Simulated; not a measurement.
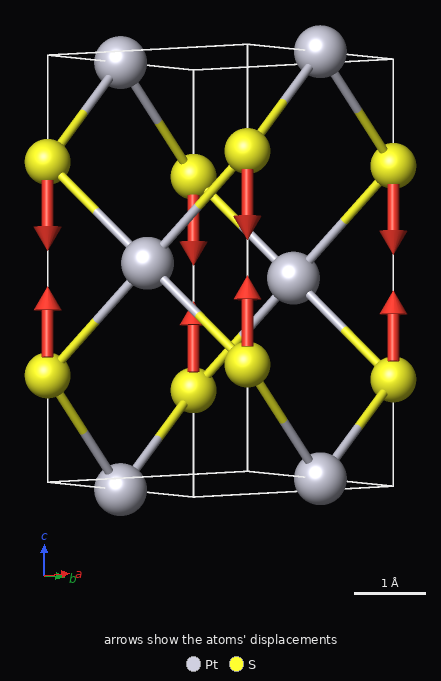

One vibrational mode of a crystal of PtS at the zone centre. The red arrows give the relative displacements of the atoms. Style: ball-and-stick. Shown: the cell of the calculation, from a free direction.

Level of theory: DFT PBE, scalar-relativistic, plane waves, PAW. (plane-wave cutoff 420 eV; k-point mesh 10 × 10 × 6; occupations fixed; no spin polarisation)

Frequencies are those without the non-analytic (LO–TO) term.

### Give the symmetry, activity and frequency of this mode.

This is the B₁g mode at 454 cm⁻¹, the highest optical level, Raman-active by symmetry. The Pt atoms stay at rest; all motion is along c; atoms of one kind move against one another, with no net shift of their sublattice.

Timing: a run of the PBE phonon calculation behind this took 22 min of wall time on one thread of Arm Neoverse V2, with a peak memory of 2.1 GiB. The host was shared with other jobs. The program was a development build.
